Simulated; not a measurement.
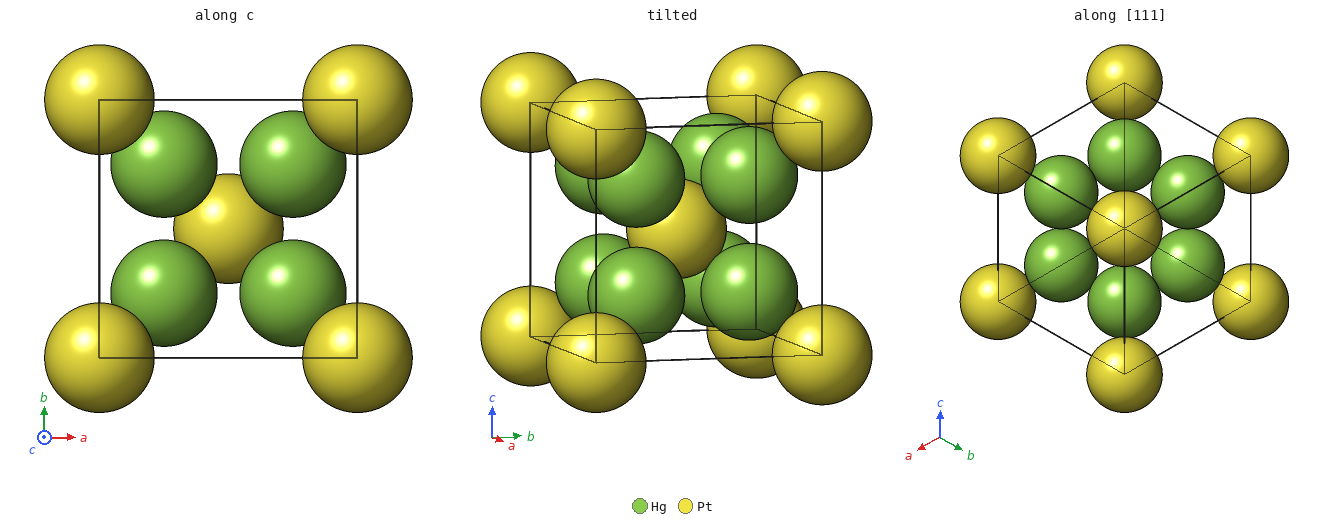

Shown here is a space-filling view of the crystal, taken along the c axis, slightly off an axis and along [111]. The conventional unit cell is outlined; an atom on or near a face, edge or corner is repeated at each equivalent position.

Cell constants: a = 6.35 Å, b = 6.35 Å, c = 6.35 Å, α = 90.00°, β = 90.00°, γ = 90.00°.

What is the chemical formula?

Hg₄Pt. The cell holds 8 Hg, 2 Pt, counting shared atoms by their share.

What lattice type does the structure have?

Body-centred cubic.

What space-group symmetry does the structure have?

Im-3m (No. 229), with Hg on 8c and Pt on 2a.

The structure was taken from a structure as deposited in the Crystallography Open Database. The cell was then strained or its atoms displaced on purpose. It was run through an electronic-structure code as a DFT input.

The r2SCAN single point behind this (5 atoms in its input) took 33 s (wall time) on one thread of Arm Neoverse V1, with a peak memory of 0.87 GiB. The host was shared with other jobs. The program was a development build.
